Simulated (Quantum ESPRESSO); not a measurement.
Consider PbSe.

Input

```
&CONTROL
  calculation = 'scf'
  prefix = 'pwscf'
  outdir = './tmp'
  pseudo_dir = './pseudo'
  tprnfor = .true.
  tstress = .true.
  disk_io = 'low'
/
&SYSTEM
  ibrav = 0
  nat = 2
  ntyp = 2
  ecutwfc = 55
  ecutrho = 440
  nbnd = 16
  occupations = 'smearing'
  smearing = 'fd'
  degauss = 0.00367493
/
&ELECTRONS
  conv_thr = 4d-10
  electron_maxstep = 120
  mixing_beta = 0.5
/
ATOMIC_SPECIES
Pb   207.2000 Pb.pbe-dn-kjpaw_psl.0.2.2.UPF
Se    78.9710 Se_pbe_v1.uspp.F.UPF
CELL_PARAMETERS angstrom
   3.7843220000    0.0000000000    0.0000000000
   0.0000000000    3.7843220000    0.0000000000
   0.0000000000    0.0000000000    3.7843220000
ATOMIC_POSITIONS crystal
Pb     0.0000000000    0.0000000000    0.0000000000
Se     0.5000000000    0.5000000000    0.5000000000
K_POINTS automatic
7 7 7 0 0 0
```

Launched as:

```sh
OMP_NUM_THREADS=1 mpirun -n 2 pw.x -nk 2 -in pw.in > pw.out
OMP_NUM_THREADS=1 mpirun -n 1 pp.x -in pp_density.in > pp_density.out
OMP_NUM_THREADS=1 mpirun -n 1 pp.x -in pp_potential.in > pp_potential.out
```

Below, planes, directions and counts refer to the conventional cell (a = 3.78 Å, b = 3.78 Å, c = 3.78 Å, α = 90.00°, β = 90.00°, γ = 90.00°).

Space group Pm-3m; a cell that goes back to a database of computed crystals (as listed there, or changed since), not necessarily the ambient phase.

These are results of Kohn-Sham DFT of a periodic cell, PBE, SSSP 1.3 efficiency PBE in Quantum ESPRESSO, not measurements.

> Predict the valence pseudo-density between the atoms.

Pb–Se (3.28 Å): the density is about 0.15 e/Å³ at the midpoint.

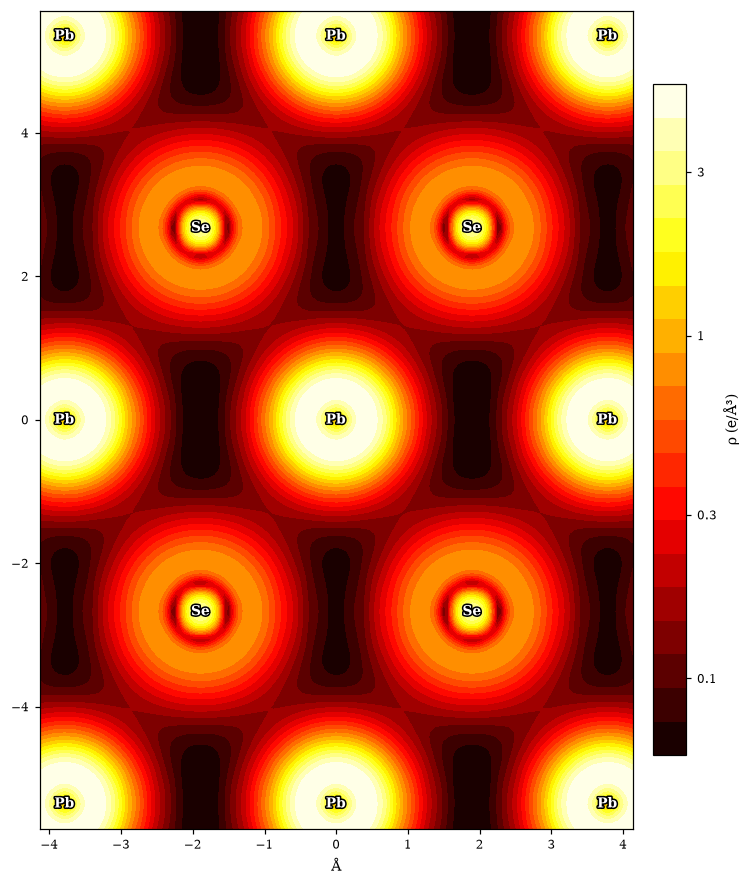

Computed valence pseudo-density on the (011̄) plane of the conventional cell. 

In a pseudopotential calculation such maps are meaningful between the atoms, not at the nuclei.

The PBE single point behind this (2 atoms in its input) needed 17 s of wall time on 2 MPI ranks of Intel Xeon 6975P-C (Granite Rapids). The host was shared with other jobs. The version of Quantum ESPRESSO was 7.5.
